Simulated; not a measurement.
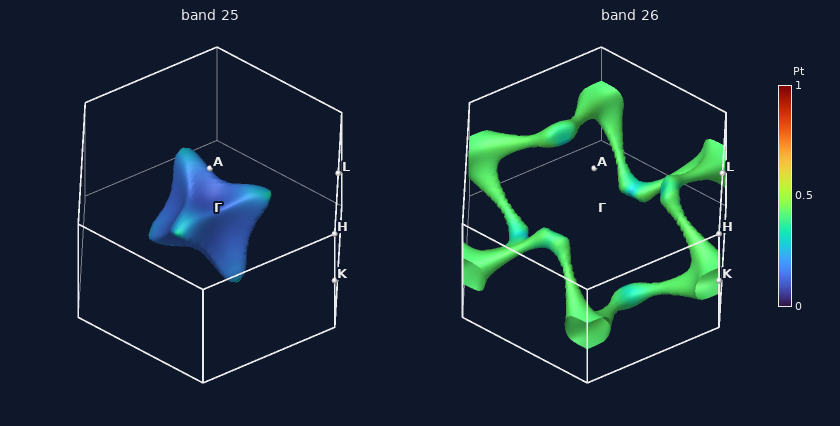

Fermi surface of TePtSe (space group P3m1, No. 156), coloured by the weight of the states on Pt (Voronoi cells).

These are results of DFT PBE, scalar-relativistic, plane waves, PAW; levels and slopes on a dense k mesh at the converged density, not measurements. No spin polarisation. The levels come from a k mesh of 24×24×16 points. The geometry was not relaxed. The cell comes from a database of computed structures, not from a measurement.

Question: How much Pt character do the sheets have, and what else?

Answer: Band 25: Se (44 %), Te (38 %) and Pt (18 %). Band 26: Pt (42 %), Te (33 %) and Se (25 %).

Spin-orbit coupling is left out; with Te, Pt and Se it can split, shift or remove sheets.

Timing: the run behind this (3 atoms in its input) took 1.8 min of wall time on one thread of Intel Xeon Platinum 8488C (Sapphire Rapids), with a peak memory of 1.1 GiB. The host was shared with other jobs. The program was a development build.
